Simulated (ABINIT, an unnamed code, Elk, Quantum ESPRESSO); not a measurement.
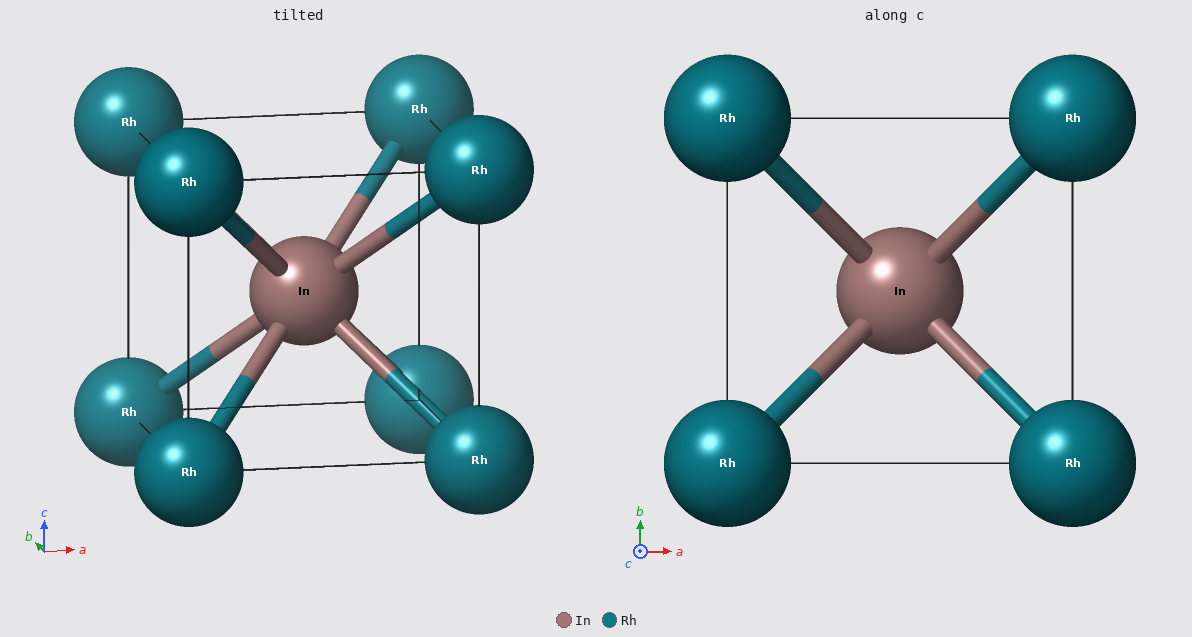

InRh, caesium chloride (CsCl, B2) type, space group Pm-3m (No. 221), a = 3.196 Å, b = 3.196 Å, c = 3.196 Å, α = 90.00°, β = 90.00°, γ = 90.00° (16.32 Å³/atom). This ball-and-stick model is shown slightly off an axis and along the c axis. Thin lines show the conventional unit cell, with boundary atoms drawn in all their periodic places. The cell is a structure as deposited in the Crystallography Open Database.

The cell was scaled uniformly, at fixed shape and fractional positions, in four programs or potential sets. Alike in all runs: functional PBE; k mesh 8 × 8 × 8 on the run's cell of 2 atoms; occupations fermi-dirac, width 0.05 eV; no spin polarisation; no spin-orbit coupling.

Energies from Quantum ESPRESSO (SSSP 1.3 efficiency):

```tsv
volume (Å³/atom)	E − E(lowest point) (meV/atom)
15.343	88.34
15.670	53.84
15.996	28.73
16.323	11.97
16.649	2.68
16.976	0.00
17.302	3.22
```

Question: What equilibrium volume and bulk modulus do these points give?

Answer: V0 = 16.95 Å³/atom (a0 = 3.237 Å), B0 = 151 GPa and B0′ = 5.0. V0 lies 3.9 % above the volume of the cell as given.

The same fit in all programs:

| program | V0 (Å³/atom) | a0 (Å) | B0 (GPa) | B0′ |
| --- | --- | --- | --- | --- |
| Quantum ESPRESSO (SSSP 1.3 efficiency) | 16.95 | 3.237 | 151 | 5.0 |
| unnamed code (unnamed-code PAW soft_1) | 16.96 | 3.237 | 151 | 5.1 |
| ABINIT (JTH PAW PBE v2.0) | 16.95 | 3.237 | 157 | 4.2 |
| Elk (all-electron) | ? | ? | ? | ? |

Question: Estimate the row of Elk (all-electron).

Answer: V0 = 16.95 Å³/atom, a0 = 3.237 Å, B0 = 152 GPa and B0′ = 5.0. The other rows span 16.95 to 16.96 Å³/atom and 151 to 157 GPa.

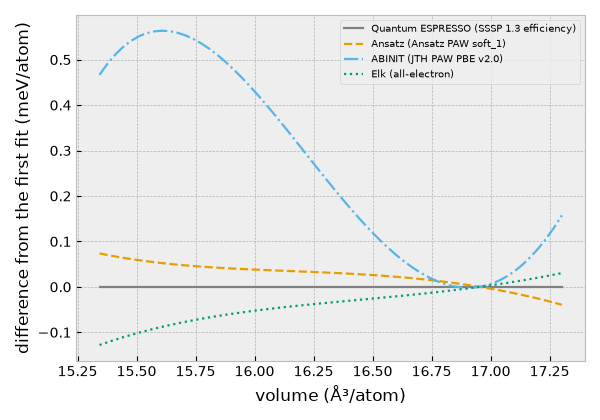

Each fitted curve, counted from its own minimum, less that of Quantum ESPRESSO (SSSP 1.3 efficiency). With one functional throughout, the spread comes from potentials, basis sets and numerical settings; B0′ is uncertain by a few tenths over so narrow a range. That of ABINIT (JTH PAW PBE v2.0) lies further off, for reasons not traced.

Wall times with 2 atoms in the input: PBE equation of state in the unnamed code, 8.6 s on one thread. Time covers all that its run computed. The hosts were shared, and the unnamed code was a development build. Quantum ESPRESSO was version 7.5.
